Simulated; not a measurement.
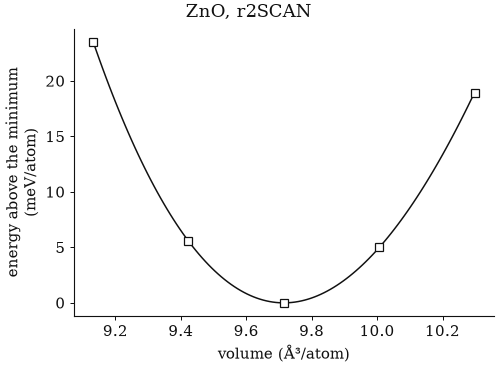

The figure shows the energy above the minimum against volume for ZnO, space group Fm-3m (No. 225).

Starting cell:
```yaml
crystal:
  lattice:
    - [0.00000, 2.13376, 2.13376]
    - [2.13376, 0.00000, 2.13376]
    - [2.13376, 2.13376, 0.00000]
  atoms:
    - { symbol: Zn, position: [0.00000, 0.00000, 0.00000] }
    - { symbol: O, position: [0.50000, 0.50000, 0.50000] }
```

Method: third-order Birch-Murnaghan fit to density functional energies at scaled volumes of the given relaxed cell, shape and atoms relaxed at each volume; energies count from the fitted minimum; plane waves with PAW datasets, Γ-centred k mesh. Level: r2SCAN, no spin polarisation.

wave cutoff 500 eV; k mesh 12×12×12; occupations Gaussian; smearing width 0.02 eV.

From this curve and the settings, what does the calculation give for the pressure and gap on the k mesh at the same points?

The pressure falls from 13.68 GPa at volume 9.132 Å³/atom to −9.88 GPa at 10.298 Å³/atom, and changes sign near 9.71 Å³/atom. The gap on the k mesh stays open and runs from 1.884 eV at volume 9.132 Å³/atom to 1.290 eV at 10.298 Å³/atom.

```csv
volume (Å³/atom),pressure (GPa),gap on the k mesh (eV)
9.132,13.68,1.884
9.423,6.29,1.720
9.715,0.00,1.567
10.006,-5.34,1.424
10.298,-9.88,1.290
```

Wall-clock times with 2 atoms in the input, where recorded: r2SCAN single point (4 runs), 1.2 to 1.3 s each; r2SCAN cell relaxation, 4.5 s. They ran on one thread of AMD EPYC 9R45 (Zen 5). Launch command: `dft run input.yaml --threads 1 --pin off --max-ram 2560MiB --backend cpu --events-out ev --progress --plain --runs-dir out`. This isn't a like-for-like benchmark. The hosts were shared, so the times are rough. The program was a development build.
